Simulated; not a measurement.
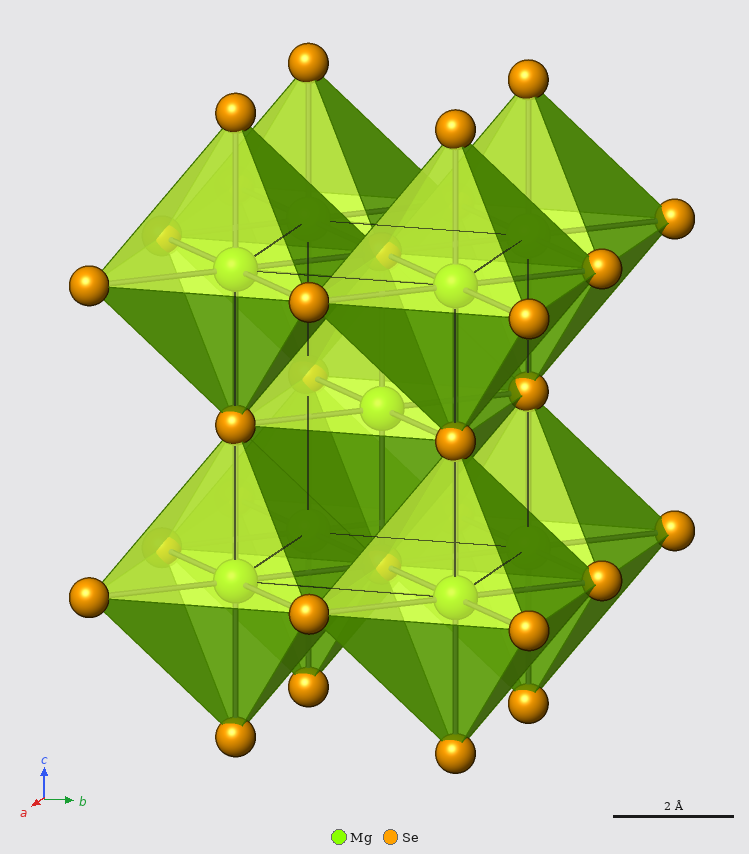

Shown here is a polyhedral view of the crystal, taken slightly off an axis. The parallelepiped is the conventional unit cell. Some neighbours outside the box are added.

Summary of the structure:

- The structure is one of MgSe.
- The symmetry is that of I4/mmm (No. 139), on a body-centred tetragonal lattice.
- There are 4 atoms in the cell: 2 Mg, 2 Se.
- The polyhedra are MgSe6 octahedra; they share corners and edges.
- Each Mg has six Se in an octahedral arrangement at about 2.7 Å. The neighbours of Se are six Mg in an octahedral arrangement at about 2.7 Å.
- The bonds build a three-dimensional framework.

The structure was taken from a structure as deposited in the Crystallography Open Database. The cell was then strained or its atoms displaced on purpose. It was run through an electronic-structure code as a DFT input.

The run behind this (2 atoms in its input) took 2.4 s of wall time on one thread (processor not recorded). The program was a development build.
